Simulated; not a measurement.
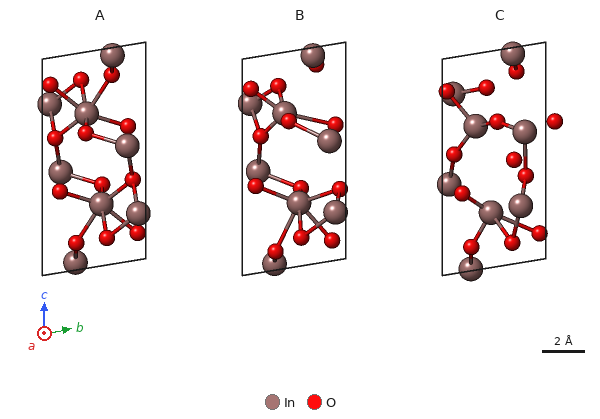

First-principles dynamics of a 20-atom cell of In$_{2}$O$_{3}$ (set up in R-3c), 112 fs long. The cell was cut from the crystal with space group R-3c. 3 frames in shuffled order; frame A is the first. Style: ball-and-stick. Shown: the reduced simulation cell, along the a axis. Atoms are followed out of the cell. Bonds to atoms that aren't drawn are left out. Lengths and directions refer to the drawn axes.

Level of theory: DFT LDA, scalar-relativistic, plane waves, PAW. Settings: plane-wave cutoff 420 eV; k-point mesh 3 × 3 × 3; Fermi-Dirac smearing 0.36 eV; low-accuracy preset; volume 1.15 times that of the reference cell; Langevin thermostat (NVT); set temperature 4200 K; time step 0.75 fs; friction 0.02 per fs.

Question: Put the frames in order of time.

Answer: A, B, C, at 0 fs, 19.5 fs, 112 fs; the root-mean-square distance from the start grows as 0.00, 0.36, 0.72 Å. Root-mean-square distances from the starting positions over the second half, with the common drift of all atoms taken out: O 0.66 Å, In 0.55 Å. That is already a fair part of the typical shortest distance between atoms in the first frame, about 2.2 Å and still growing, as in a liquid, though 112 fs is too short to measure diffusion.

Limits of the set-up: the program's low-accuracy preset was used.

The run took 23 min on 4 threads of Arm Neoverse V2 (shared host), peak memory 1.3 GiB.

PAW datasets: the set soft_1.
